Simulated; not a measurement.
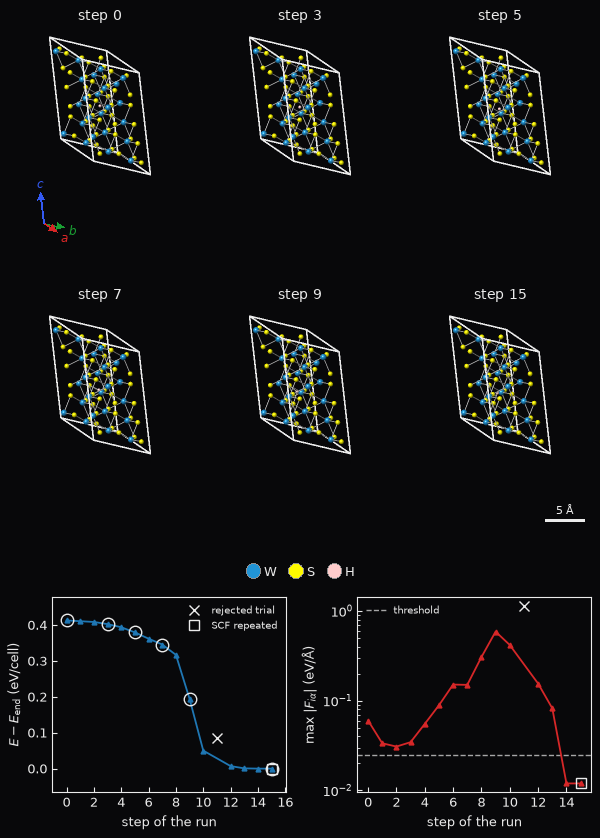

Frames of a relaxation of a defect cell of composition HW24S48 (coarse preliminary run), marked on the history of the run. The picture is a ball-and-stick view of the cell of the calculation (origin shifted), seen slightly off an axis.

Case: H interstitial, charge +0, atoms relaxed at the host's cell.

Level of theory: DFT PBE, scalar-relativistic, plane waves, PAW. Settings: plane-wave cutoff 420 eV; k-point mesh 1 × 1 × 1; occupations gaussian; smearing width 0.01 eV; collinear spin; atoms relaxed in a fixed cell; force threshold 0.025 eV/Å; at most 45 steps.

Q: Describe the path.

A: Over 13 accepted moves (15 points after the start) the energy falls by 0.413 eV per cell of the calculation. Largest force component: 0.06 eV/Å at the start, 0.012 eV/Å at the end. The line search rejected the trial step at point 11 of the run, counted from 0. 1 step only repeated the SCF at the same geometry. The H atom moves most: 1.19 Å along [−2 −1 −3]. By element the largest moves are H 1.19 Å, S 0.20 Å, W 0.06 Å. The cell stays as it was. Some distances before and after: H–S 2.813 → 1.435 Å, S–W 2.420 → 2.674 Å, W–W 3.188 → 3.228 Å, S–W 2.420 → 2.446 Å. New near contacts form, among them: H–S (2.81 → 1.43 Å). Among the angles between lasting bonds that change: W–S–W 82.4° → 78.0°, S–W–S 135.3° → 138.4°, S–W–S 81.0° → 83.9°. The run took 7.2 min on 4 threads of Intel(R) Xeon(R) CPU @ 2.80GHz (Skylake/Cascade Lake) (shared host), peak memory 3.5 GiB. From step 0 to 3: the H atom moves most (0.27 Å), energy −10.2 meV per cell of the calculation. From step 3 to 5: the H atom moves most (0.39 Å), energy −23.0 meV per cell of the calculation. From step 5 to 7: the H atom moves most (0.39 Å), energy −33.8 meV per cell of the calculation. From step 7 to 9: the H atom moves most (0.37 Å), energy −0.151 eV per cell of the calculation. From step 9 to 15: the H atom moves most (0.37 Å), energy −0.194 eV per cell of the calculation.
